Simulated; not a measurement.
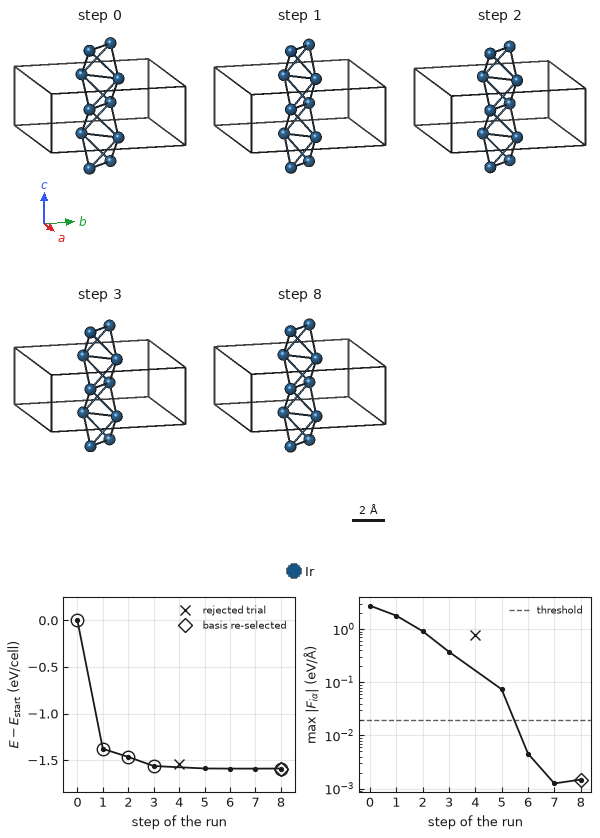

Frames of a relaxation of a wire of composition Ir, marked on the history of the run. The picture is a ball-and-stick view of the cell of the calculation, with the vacuum cut short, seen slightly off an axis.

Case: wire along [0 0 1], 4 atoms a period.

Theory: DFT PBE, scalar-relativistic, plane waves, PAW. Settings: plane-wave cutoff 420 eV; k-point mesh 1 × 1 × 14; occupations gaussian; smearing width 0.05 eV; no spin polarisation; cell relaxed at fixed a, b, alpha, beta, gamma; force threshold 0.02 eV/Å; at most 45 steps.

What happens along the run?

Over 6 accepted moves (8 points after the start) the energy falls by 1.588 eV per cell of the calculation. The largest force component goes from 2.8 to 0.0015 eV/Å. The line search rejected the trial step at point 4 of the run, counted from 0. The SCF was repeated once at an unchanged geometry on a basis and grid sized afresh for the cell, which shifted the energy by 0.8 meV per cell of the calculation at most. The largest moves relative to the structure's centre, 0.15 Å, are those of Ir atoms. Along the periodic axis the drawn cell goes c 3.871 → 3.789 Å (−2.1 %). Some distances before and after: Ir–Ir 2.737 → 2.442 Å, Ir–Ir 2.737 → 2.563 Å. Bond angles that change, for instance: Ir–Ir–Ir 90.0° → 95.3°, Ir–Ir–Ir 120.0° → 123.1°, Ir–Ir–Ir 60.0° → 56.9°. Energy changes below include the shifts from bases selected anew. From step 0 to 1: Ir atoms move most (0.19 Å), energy −1.377 eV per cell of the calculation. From step 1 to 2: Ir atoms move most (0.09 Å), energy −86.4 meV per cell of the calculation. From step 2 to 3: Ir atoms move most (0.03 Å), energy −97.8 meV per cell of the calculation. From step 3 to 8: Ir atoms move most (0.02 Å), energy −27.0 meV per cell of the calculation.

Limits of the set-up: the k-point mesh may be coarse for a cell with partly filled bands.

The PBE cell relaxation behind this (4 atoms in its input) took 24 s (wall time) on 4 threads of Arm Neoverse V2, with a peak memory of 0.84 GiB. The command was `dft run input.yaml --threads 4 --pin off --max-ram 11264MiB --backend cpu --events-out ev --progress --plain --runs-dir out`. The host was shared, so the time is rough. The program was a development build.
